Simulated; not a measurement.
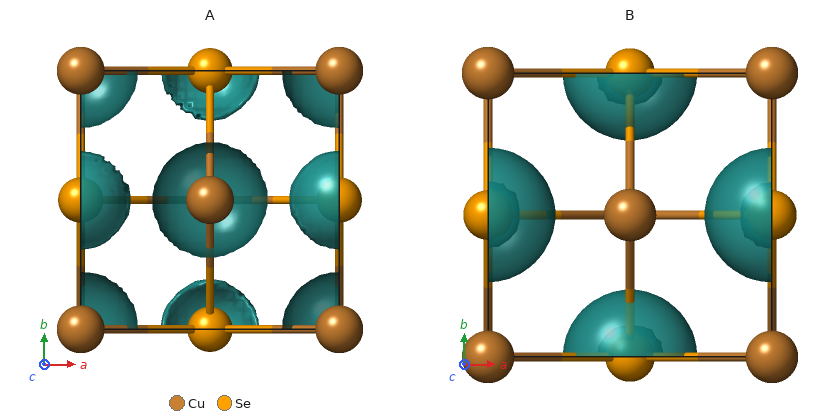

CuSe: densities of the states in two energy windows, as isosurfaces (each at a level of its own) in the conventional cell.

Space group P4/nmm; the calculation finds a residual pressure of about −2 GPa at this fixed cell. The cell comes from a database of computed structures, not from a measurement.

All numbers below come from an electronic-structure code, DFT PBEsol, scalar-relativistic, plane waves, PAW.

Core electrons are frozen (PAW), so the fields are smoothed inside the atomic spheres.

```cif
data_structure
_symmetry_space_group_name_H-M 'P 1'
_symmetry_Int_Tables_number 1
_cell_length_a 3.7746
_cell_length_b 3.7746
_cell_length_c 5.4383
_cell_angle_alpha 90.000
_cell_angle_beta 90.000
_cell_angle_gamma 90.000
_cell_volume 77.48
loop_
_atom_site_label
_atom_site_type_symbol
_atom_site_fract_x
_atom_site_fract_y
_atom_site_fract_z
_atom_site_occupancy
Cu1 Cu 0.00000 0.00000 0.00000 1
Cu2 Cu 0.50000 0.50000 0.00000 1
Se1 Se 0.50000 0.00000 0.72300 1
Se2 Se 0.00000 0.50000 0.27700 1
```

Match the panels to the energy ranges (zero at the Fermi level): −14.1 to −12.6 eV and −5.8 to +1.2 eV.

Answer. Panel A: −5.8 to +1.2 eV, a separate group of bands that crosses the Fermi level, mainly Cu 3d (60 %) and Se 4p (35 %).
Panel B: −14.1 to −12.6 eV, a separate group of bands (semicore or deep states), mainly Se 4s (85 %) and Cu 4s (10 %).
The characters are Löwdin shares on a minimal set of atomic orbitals.

Cost: of two timed runs behind this (inputs of 4 atoms), the shorter needed 10 s of wall time and the longer 49 s, on one thread of Arm Neoverse V2. Launch command: `dft run input.yaml --threads 1 --pin off --max-ram 2560MiB --backend cpu --events-out ev --progress --plain --runs-dir out`. The hosts were shared with other jobs. The program was a development build.
